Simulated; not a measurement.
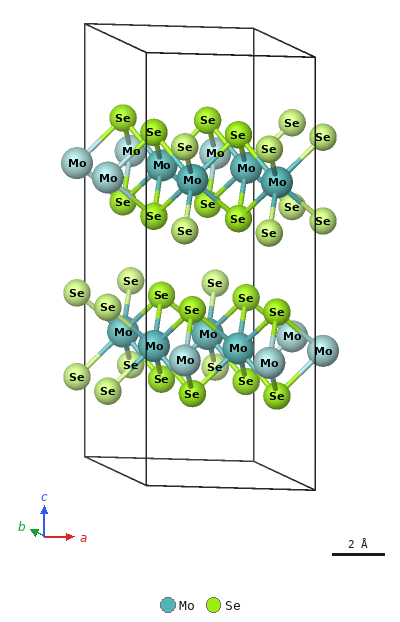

The structure as given in the input (ball-and-stick view of the 2 × 2 repeat of the cell, with the vacuum cut short, seen slightly off an axis; neighbours outside the cell are drawn fainter).

## Run report: MoSe2, geometry relaxation (part 1 of 3)

The run: geometry relaxation of MoSe2 (6 atoms in the cell). Method and program: DFT LDA+D3(BJ), scalar-relativistic, plane waves, PAW, PAW set soft_1, no spin polarisation.

The structure derives from a Materials Project entry.

Input:
```yaml
crystal:
  lattice:
    - [3.3210629485, 0.0, 0.0]
    - [-1.6605314743, 2.876124881, 0.0]
    - [0.0, 0.0, 22.89380692]
  atoms:
    - { symbol: Mo, position: [0.66666667, 0.33333333, 0.14803655] }
    - { symbol: Mo, position: [0.33333333, 0.66666667, 0.85196345] }
    - { symbol: Se, position: [0.33333333, 0.66666667, 0.22023794] }
    - { symbol: Se, position: [0.66666667, 0.33333333, 0.92423917] }
    - { symbol: Se, position: [0.33333333, 0.66666667, 0.07576083] }
    - { symbol: Se, position: [0.66666667, 0.33333333, 0.77976206] }
basis:
  ecutwfc: 420
kpoints:
  mp_grid: { grid: [9, 9, 2] }
hamiltonian:
  xc: lda
  pseudopotentials: { kind: paw, paw: { folder: soft_1 } }
  dispersion: d3bj
scf:
  occupations: { method: gaussian, width: 0.02 }
output:
  forces: true
  stress: true
  eigenvalues: true
  write_density: true
  write_potential: true
  elf: true
  volumetric_format: npy
relax:
  adjacent_minimum: "off"
  f_tol: 0.005
  max_steps: 80
  cell: { stress_tol: 0.05 }
```

Launched with:
```bash
dft run input.yaml --threads 2 --pin off --max-ram 4096MiB --backend cpu --events-out ev --progress --plain --runs-dir out
```

Log:
```
Warning: [file] the record states the generating functional pbe (its physics header spells it `PBE`), which answers neither for hamiltonian.xc's functional nor for the lda family's — results may be inconsistent (PPs are generated against a specific XC)
Warning: [file] the record states the generating functional pbe (its physics header spells it `PBE`), which answers neither for hamiltonian.xc's functional nor for the lda family's — results may be inconsistent (PPs are generated against a specific XC)
Warning: the engine holds no damping parameters fitted to this dispersion correction and functional, so the run takes those fitted to pbe (hamiltonian.dispersion, under Limitations)
Engine: dft, aarch64-unknown-linux-gnu
Pseudopotentials: kind: paw
Pseudopotential: Mo, paw, valence charge 14, recommended cutoff 420 eV (normal), [file]
Pseudopotential: Se, paw, valence charge 16, recommended cutoff 420 eV (normal), [file]
Functional definition: SPW92
  exchange = slater_x
  correlation = pw_c
Crystal: 6 atoms, lattice volume = 218.677 Å³
Basis set: ecut = 420 eV, 4337 PW (Γ)
Bands: 56, of which v1, the nominal top of the filled ones, is band 46 counted from 1 (45 counted from 0)
Symmetry: 12 space group operations
Space group: P-3m1 (ITA 164), of the structure as read, at distance tolerance 6.0e-5 Å
k-points: 24 of 162
Non-local potential: Mo, projectors of the file, l = 0: 3, l = 1: 2, l = 2: 2, l = 3: 1
Non-local potential: Se, projectors of the file, l = 0: 2, l = 1: 2, l = 2: 3, l = 3: 1
PAW form: soft (Blöchl's): semilocal exchange-correlation on the pseudo side does not see the compensation charge
PAW frozen core: Mo, regenerated for the run's functional, and the local potential with it (the file was generated under x = pbe(κ = 0.804, μ = 0.2195149727645171), c = pbe(β = 0.06672455060314922))
PAW frozen core: Se, regenerated for the run's functional, and the local potential with it (the file was generated under x = pbe(κ = 0.804, μ = 0.2195149727645171), c = pbe(β = 0.06672455060314922))
PAW one-centre angular grid: Mo, 590 points (default); XC on 64 Gauss nodes
PAW one-centre angular grid: Se, 590 points (default); XC on 64 Gauss nodes
Initial density: superposition of atomic densities (neutral atoms: chi_scale 0, normalization atom)
Initial wavefunctions: pseudopotential atomic-orbital guess
Functional: x = slater, c = lda
SCF iter   1: F=—  HF=-31227.625735 eV  |F-HF|=—  |Δ(HF+E_count)|=         —  Δρ=5.44e-2  dr2=9.71e0  ethr=3.10e-3  ⟨swp⟩=8.2  Hψ=5269  notcnv=0
preconditioner: auto → Resta (q_TF=auto, 2.362 Å⁻¹)  ε∞=3.8  [insulator: Δε(μ)=1.374 eV  Ē_g=9.010 eV  σ=0.020 eV  W_gap=1.00  n_scr=58 (ndim 8)  ℏωp=15.1 eV  f_vac=0.423  D(μ)=0.00/eV (n_scr^D=0)  ε∞_Penn≈3.8  vacuum switching on, ρ_ref=5.9e-3 e/Å³]
SCF iter   2: F=—  HF=-31226.036457 eV  |F-HF|=—  |Δ(HF+E_count)|=    1.59e0  Δρ=2.62e-2  dr2=5.27e0  ethr=3.10e-3  ⟨swp⟩=3.7  Hψ=2648  notcnv=0  defer=48
SCF iter   3: F=—  HF=-31225.425403 eV  |F-HF|=—  |Δ(HF+E_count)|=   6.11e-1  Δρ=1.37e-2  dr2=4.46e-1  ethr=3.10e-3  ⟨swp⟩=2.4  Hψ=1859  notcnv=0  defer=48
SCF iter   4: F=—  HF=-31225.283600 eV  |F-HF|=—  |Δ(HF+E_count)|=   1.42e-1  Δρ=2.79e-3  dr2=3.50e-2  ethr=4.85e-4  ⟨swp⟩=3.0  Hψ=2046  notcnv=0  defer=48
SCF iter   5: F=—  HF=-31225.279085 eV  |F-HF|=—  |Δ(HF+E_count)|=   4.51e-3  Δρ=1.04e-3  dr2=3.95e-3  ethr=3.80e-5  ⟨swp⟩=2.9  Hψ=2022  notcnv=0  defer=48
SCF iter   6: F=—  HF=-31225.278531 eV  |F-HF|=—  |Δ(HF+E_count)|=   5.54e-4  Δρ=2.61e-4  dr2=7.29e-4  ethr=4.29e-6  ⟨swp⟩=2.2  Hψ=1956  notcnv=0  defer=48
SCF iter   7: F=—  HF=-31225.278561 eV  |F-HF|=—  |Δ(HF+E_count)|=   2.95e-5  Δρ=2.99e-4  dr2=7.64e-4  ethr=7.92e-7  ⟨swp⟩=2.0  Hψ=1541  notcnv=0  defer=48
SCF iter   8: F=—  HF=-31225.278490 eV  |F-HF|=—  |Δ(HF+E_count)|=   7.06e-5  Δρ=1.43e-4  dr2=8.17e-5  ethr=7.92e-7  ⟨swp⟩=2.0  Hψ=1389  notcnv=0  defer=48
SCF iter   9: F=—  HF=-31225.278382 eV  |F-HF|=—  |Δ(HF+E_count)|=   1.08e-4  Δρ=2.48e-5  dr2=2.67e-6  ethr=8.88e-8  ⟨swp⟩=2.0  Hψ=1714  notcnv=0  defer=48
iter 10 did not close the SCF: its close was put off until two iterations running show no level that it waits for move by more than its bar (scf_convergence_deferred on its scf_iter line)
SCF iter  10: F=-31225.278382 eV  HF=-31225.278382 eV  |F-HF|=6.09e-8  |Δ(HF+E_count)|=   9.58e-8  Δρ=4.38e-6  dr2=8.75e-8  ethr=1.09e-10  ⟨swp⟩=17.8  Hψ=11755  notcnv=0
iter 11 did not close the SCF: its close was put off until two iterations running show no level that it waits for move by more than its bar (scf_convergence_deferred on its scf_iter line)
SCF iter  11: F=-31225.278382 eV  HF=-31225.278382 eV  |F-HF|=3.75e-9  |Δ(HF+E_count)|=   7.13e-8  Δρ=1.69e-6  dr2=1.16e-8  ethr=9.51e-11  ⟨swp⟩=8.9  Hψ=8781  notcnv=0
SCF iter  12: F=-31225.278382 eV  HF=-31225.278382 eV  |F-HF|=1.02e-10  |Δ(HF+E_count)|=   8.04e-9  Δρ=3.87e-7  dr2=5.34e-10  ethr=1.26e-11  ⟨swp⟩=7.4  Hψ=8220  notcnv=0
SCF 1 converged in 12 iterations: F = -31225.278382 eV  dr2 = 5.34e-10
  greatest PAW one-centre occupation: 1.000 electrons in one spin orbital (limit 2), on the Se atom at site 5 (counted from 0), in its partial waves of l = 2
relax step   1: F+E_penalty+E_count = -31225.27838245 eV  Δ(F+E_penalty+E_count) = +0.000e0 eV  max|allowed force component| = 5.396e-1 eV/Å  Δτ_max = 0.0000 Å  P = -4.657 GPa  Ω = 218.677 Å³  (12 SCF iters, dr2 threshold 1.00e-7 eV, accepted)
Crystal: 6 atoms, lattice volume = 194.330 Å³
Basis set: ecut = 420 eV, 3759 PW (Γ)
Initial density: handed on by an earlier stage of this run
Initial wavefunctions: those handed on with the density
iter 1 solved again at ethr=2.33e-4 eV; its pass at ethr=3.10e-3 eV (dr2=2.14e-1 eV) is discarded
SCF iter   1: F=—  HF=-31225.618060 eV  |F-HF|=—  |Δ(HF+E_count)|=         —  Δρ=7.76e-3  dr2=2.16e-1  ethr=2.33e-4  ⟨swp⟩=2.6  Hψ=7671  notcnv=0
preconditioner: auto → Resta (q_TF=auto, 2.409 Å⁻¹)  ε∞=4.2  [insulator: Δε(μ)=1.416 eV  Ē_g=8.914 eV  σ=0.020 eV  W_gap=1.00  n_scr=46 (ndim 8)  ℏωp=16.0 eV  f_vac=0.425  D(μ)=0.00/eV (n_scr^D=0)  ε∞_Penn≈4.2  vacuum switching on, ρ_ref=5.8e-3 e/Å³]
SCF iter   2: F=—  HF=-31225.580214 eV  |F-HF|=—  |Δ(HF+E_count)|=   3.78e-2  Δρ=4.54e-3  dr2=4.39e-2  ethr=2.33e-4  ⟨swp⟩=3.1  Hψ=2003  notcnv=0
SCF iter   3: F=—  HF=-31225.572651 eV  |F-HF|=—  |Δ(HF+E_count)|=   7.56e-3  Δρ=2.34e-3  dr2=2.54e-2  ethr=4.77e-5  ⟨swp⟩=3.0  Hψ=2125  notcnv=0  defer=2
SCF iter   4: F=—  HF=-31225.569344 eV  |F-HF|=—  |Δ(HF+E_count)|=   3.31e-3  Δρ=5.69e-4  dr2=9.43e-4  ethr=2.76e-5  ⟨swp⟩=2.6  Hψ=1827  notcnv=0  defer=2
SCF iter   5: F=—  HF=-31225.569279 eV  |F-HF|=—  |Δ(HF+E_count)|=   6.41e-5  Δρ=2.77e-4  dr2=7.46e-4  ethr=1.03e-6  ⟨swp⟩=2.5  Hψ=2466  notcnv=0  defer=3
SCF iter   6: F=—  HF=-31225.569211 eV  |F-HF|=—  |Δ(HF+E_count)|=   6.86e-5  Δρ=1.10e-4  dr2=6.21e-5  ethr=8.11e-7  ⟨swp⟩=2.0  Hψ=1476  notcnv=0  defer=3
SCF iter   7: F=—  HF=-31225.569125 eV  |F-HF|=—  |Δ(HF+E_count)|=   8.62e-5  Δρ=5.17e-5  dr2=6.98e-6  ethr=6.75e-8  ⟨swp⟩=2.0  Hψ=2184  notcnv=0  defer=3
SCF iter   8: F=—  HF=-31225.569127 eV  |F-HF|=—  |Δ(HF+E_count)|=   2.42e-6  Δρ=1.47e-5  dr2=7.55e-7  ethr=7.59e-9  ⟨swp⟩=2.0  Hψ=1663  notcnv=0  defer=3
iter 9 did not close the SCF: its close was put off until two iterations running show no level that it waits for move by more than its bar (scf_convergence_deferred on its scf_iter line)
SCF iter   9: F=-31225.569127 eV  HF=-31225.569127 eV  |F-HF|=4.18e-8  |Δ(HF+E_count)|=   2.51e-7  Δρ=3.92e-6  dr2=7.57e-8  ethr=6.52e-10  ⟨swp⟩=14.7  Hψ=12027  notcnv=0
iter 10 did not close the SCF: its close was put off until two iterations running show no level that it waits for move by more than its bar (scf_convergence_deferred on its scf_iter line)
SCF iter  10: F=-31225.569127 eV  HF=-31225.569127 eV  |F-HF|=1.32e-9  |Δ(HF+E_count)|=   1.09e-9  Δρ=1.82e-6  dr2=1.63e-8  ethr=8.23e-11  ⟨swp⟩=8.1  Hψ=10020  notcnv=0
SCF iter  11: F=-31225.569127 eV  HF=-31225.569127 eV  |F-HF|=7.35e-10  |Δ(HF+E_count)|=   5.21e-9  Δρ=9.39e-7  dr2=3.40e-9  ethr=1.77e-11  ⟨swp⟩=7.5  Hψ=9173  notcnv=0
SCF 2 converged in 11 iterations: F = -31225.569127 eV  dr2 = 3.40e-9
relax step   2: F+E_penalty+E_count = -31225.56912734 eV  Δ(F+E_penalty+E_count) = -2.907e-1 eV  max|allowed force component| = 3.486e-1 eV/Å  Δτ_max = 0.1131 Å  P = +1.674 GPa  Ω = 194.330 Å³  energy of the carried Pulay correction = +1.941e-3 eV  (11 SCF iters, dr2 threshold 6.00e-7 eV, accepted)
[... from here on the SCF iterations and repeated set-up lines of each step are left out, up to the last step ...]
SCF 3 converged in 11 iterations: F = -31225.681522 eV  dr2 = 7.77e-10
relax step   3: F+E_penalty+E_count = -31225.68152193 eV  Δ(F+E_penalty+E_count) = -1.124e-1 eV  max|allowed force component| = 8.476e-2 eV/Å  Δτ_max = 0.1931 Å  P = +0.018 GPa  Ω = 194.641 Å³  energy of the carried Pulay correction = +1.914e-3 eV  (11 SCF iters, dr2 threshold 6.00e-7 eV, accepted)
SCF 4 converged in 6 iterations: F = -31225.681064 eV  dr2 = 2.19e-7
relax step   4: F+E_penalty+E_count = -31225.68106440 eV  Δ(F+E_penalty+E_count) = +4.575e-4 eV  max|allowed force component| = 1.285e-1 eV/Å  Δτ_max = 0.0125 Å  P = +0.366 GPa  Ω = 194.533 Å³  energy of the carried Pulay correction = +1.924e-3 eV  (6 SCF iters, dr2 threshold 4.49e-7 eV, rejected (line search))
SCF 5 converged in 10 iterations: F = -31225.682740 eV  dr2 = 1.57e-11
relax step   5: F+E_penalty+E_count = -31225.68273972 eV  Δ(F+E_penalty+E_count) = -1.218e-3 eV  max|allowed force component| = 8.761e-3 eV/Å  Δτ_max = 0.0100 Å  P = -0.022 GPa  Ω = 195.281 Å³  energy of the carried Pulay correction = +1.861e-3 eV  (10 SCF iters, accepted)
SCF 6 converged in 8 iterations: F = -31225.682971 eV  dr2 = 5.19e-9
relax step   6: F+E_penalty+E_count = -31225.68297075 eV  Δ(F+E_penalty+E_count) = -2.310e-4 eV  max|allowed force component| = 2.471e-3 eV/Å  Δτ_max = 0.0179 Å  P = -0.002 GPa  Ω = 194.521 Å³  energy of the carried Pulay correction = +1.925e-3 eV  (8 SCF iters, dr2 threshold 1.18e-8 eV, accepted)
SCF 7 converged in 14 iterations: F = -31225.684320 eV  dr2 = 4.40e-12
relax step   7: F+E_penalty+E_count = -31225.68432032 eV  Δ(F+E_penalty+E_count) = -1.350e-3 eV  max|allowed force component| = 5.951e-2 eV/Å  Δτ_max = 0.1449 Å  P = +0.125 GPa  Ω = 188.854 Å³  energy of the carried Pulay correction = +2.409e-3 eV  (14 SCF iters, accepted)
SCF 8 converged in 9 iterations: F = -31225.684937 eV  dr2 = 7.10e-8
relax step   8: F+E_penalty+E_count = -31225.68493744 eV  Δ(F+E_penalty+E_count) = -6.171e-4 eV  max|allowed force component| = 1.301e-1 eV/Å  Δτ_max = 0.1701 Å  P = +0.373 GPa  Ω = 182.320 Å³  energy of the carried Pulay correction = +2.985e-3 eV  (9 SCF iters, dr2 threshold 2.21e-7 eV, accepted)
SCF 9 converged in 7 iterations: F = -31225.685914 eV  dr2 = 2.45e-7
relax step   9: F+E_penalty+E_count = -31225.68591438 eV  Δ(F+E_penalty+E_count) = -9.769e-4 eV  max|allowed force component| = 5.838e-2 eV/Å  Δτ_max = 0.0409 Å  P = +0.119 GPa  Ω = 184.177 Å³  energy of the carried Pulay correction = +2.819e-3 eV  (7 SCF iters, dr2 threshold 6.00e-7 eV, accepted)
SCF 10 converged in 9 iterations: F = -31225.687419 eV  dr2 = 1.45e-8
relax step  10: F+E_penalty+E_count = -31225.68741873 eV  Δ(F+E_penalty+E_count) = -1.504e-3 eV  max|allowed force component| = 2.880e-2 eV/Å  Δτ_max = 0.0982 Å  P = +0.035 GPa  Ω = 180.893 Å³  energy of the carried Pulay correction = +3.113e-3 eV  (9 SCF iters, dr2 threshold 2.13e-7 eV, accepted)
SCF 11 converged in 12 iterations: F = -31225.689844 eV  dr2 = 1.92e-9
relax step  11: F+E_penalty+E_count = -31225.68984431 eV  Δ(F+E_penalty+E_count) = -2.426e-3 eV  max|allowed force component| = 5.576e-2 eV/Å  Δτ_max = 0.1914 Å  P = +0.231 GPa  Ω = 173.903 Å³  energy of the carried Pulay correction = +3.755e-3 eV  (12 SCF iters, dr2 threshold 5.18e-8 eV, accepted)
SCF 12 converged in 11 iterations: F = -31225.690662 eV  dr2 = 1.84e-9
relax step  12: F+E_penalty+E_count = -31225.69066173 eV  Δ(F+E_penalty+E_count) = -8.174e-4 eV  max|allowed force component| = 1.567e-1 eV/Å  Δτ_max = 0.1962 Å  P = +0.255 GPa  Ω = 169.158 Å³  energy of the carried Pulay correction = +4.204e-3 eV  (11 SCF iters, dr2 threshold 3.63e-7 eV, accepted)
SCF 13 converged in 9 iterations: F = -31225.695271 eV  dr2 = 1.87e-7
relax step  13: F+E_penalty+E_count = -31225.69527120 eV  Δ(F+E_penalty+E_count) = -4.609e-3 eV  max|allowed force component| = 1.566e-1 eV/Å  Δτ_max = 0.1937 Å  P = +0.491 GPa  Ω = 162.477 Å³  energy of the carried Pulay correction = +4.856e-3 eV  (9 SCF iters, dr2 threshold 6.00e-7 eV, accepted)
SCF 14 converged in 11 iterations: F = -31225.425153 eV  dr2 = 4.96e-9
relax step  14: F+E_penalty+E_count = -31225.42515310 eV  Δ(F+E_penalty+E_count) = +2.701e-1 eV  max|allowed force component| = 1.526e0 eV/Å  Δτ_max = 0.1917 Å  P = -4.794 GPa  Ω = 166.808 Å³  energy of the carried Pulay correction = +4.431e-3 eV  (11 SCF iters, dr2 threshold 6.00e-7 eV, rejected (line search))
SCF 15 converged in 13 iterations: F = -31225.699303 eV  dr2 = 3.38e-12
relax step  15: F+E_penalty+E_count = -31225.69930275 eV  Δ(F+E_penalty+E_count) = -4.032e-3 eV  max|allowed force component| = 6.903e-3 eV/Å  Δτ_max = 0.0624 Å  P = -0.006 GPa  Ω = 161.170 Å³  energy of the carried Pulay correction = +4.986e-3 eV  (13 SCF iters, accepted)
SCF 16 converged in 10 iterations: F = -31225.701847 eV  dr2 = 2.00e-9
relax step  16: F+E_penalty+E_count = -31225.70184705 eV  Δ(F+E_penalty+E_count) = -2.544e-3 eV  max|allowed force component| = 1.828e-2 eV/Å  Δτ_max = 0.0975 Å  P = +0.046 GPa  Ω = 158.416 Å³  energy of the carried Pulay correction = +5.263e-3 eV  (10 SCF iters, dr2 threshold 2.98e-9 eV, accepted)
SCF 17 converged in 10 iterations: F = -31225.706013 eV  dr2 = 2.97e-9
relax step  17: F+E_penalty+E_count = -31225.70601252 eV  Δ(F+E_penalty+E_count) = -4.165e-3 eV  max|allowed force component| = 5.371e-2 eV/Å  Δτ_max = 0.1463 Å  P = +0.192 GPa  Ω = 154.417 Å³  energy of the carried Pulay correction = +5.672e-3 eV  (10 SCF iters, dr2 threshold 2.09e-8 eV, accepted)
SCF 18 converged in 9 iterations: F = -31225.711964 eV  dr2 = 6.09e-8
relax step  18: F+E_penalty+E_count = -31225.71196432 eV  Δ(F+E_penalty+E_count) = -5.952e-3 eV  max|allowed force component| = 1.246e-1 eV/Å  Δτ_max = 0.1951 Å  P = +0.480 GPa  Ω = 149.313 Å³  energy of the carried Pulay correction = +6.208e-3 eV  (9 SCF iters, dr2 threshold 2.58e-7 eV, accepted)
SCF 19 converged in 9 iterations: F = -31225.722261 eV  dr2 = 9.41e-8
relax step  19: F+E_penalty+E_count = -31225.72226106 eV  Δ(F+E_penalty+E_count) = -1.030e-2 eV  max|allowed force component| = 6.647e-2 eV/Å  Δτ_max = 0.1957 Å  P = +0.152 GPa  Ω = 145.461 Å³  energy of the carried Pulay correction = +6.622e-3 eV  (9 SCF iters, dr2 threshold 6.00e-7 eV, accepted)
SCF 20 converged in 9 iterations: F = -31225.733500 eV  dr2 = 1.14e-7
relax step  20: F+E_penalty+E_count = -31225.73349965 eV  Δ(F+E_penalty+E_count) = -1.124e-2 eV  max|allowed force component| = 1.160e-1 eV/Å  Δτ_max = 0.1950 Å  P = +0.355 GPa  Ω = 140.852 Å³  energy of the carried Pulay correction = +7.129e-3 eV  (9 SCF iters, dr2 threshold 2.76e-7 eV, accepted)
SCF 21 converged in 9 iterations: F = -31225.748200 eV  dr2 = 3.71e-7
relax step  21: F+E_penalty+E_count = -31225.74820045 eV  Δ(F+E_penalty+E_count) = -1.470e-2 eV  max|allowed force component| = 1.618e-1 eV/Å  Δτ_max = 0.1950 Å  P = +0.496 GPa  Ω = 136.758 Å³  energy of the carried Pulay correction = +7.591e-3 eV  (9 SCF iters, dr2 threshold 6.00e-7 eV, accepted)
SCF 22 converged in 9 iterations: F = -31225.767527 eV  dr2 = 2.69e-7
relax step  22: F+E_penalty+E_count = -31225.76752651 eV  Δ(F+E_penalty+E_count) = -1.933e-2 eV  max|allowed force component| = 2.213e-1 eV/Å  Δτ_max = 0.1950 Å  P = +0.679 GPa  Ω = 132.866 Å³  energy of the carried Pulay correction = +8.039e-3 eV  (9 SCF iters, dr2 threshold 6.00e-7 eV, accepted)
SCF 23 converged in 9 iterations: F = -31225.794241 eV  dr2 = 1.82e-7
relax step  23: F+E_penalty+E_count = -31225.79424137 eV  Δ(F+E_penalty+E_count) = -2.671e-2 eV  max|allowed force component| = 2.898e-1 eV/Å  Δτ_max = 0.1999 Å  P = +0.871 GPa  Ω = 129.079 Å³  energy of the carried Pulay correction = +8.485e-3 eV  (9 SCF iters, dr2 threshold 6.00e-7 eV, accepted)
SCF 24 converged in 9 iterations: F = -31225.833724 eV  dr2 = 1.02e-7
```

Timing: the LDA+D3(BJ) cell relaxation behind this (6 atoms in its input) needed 10 min on 2 threads of Arm Neoverse N1, with a peak memory of 0.6 GiB. The host was shared, and the program was a development build.
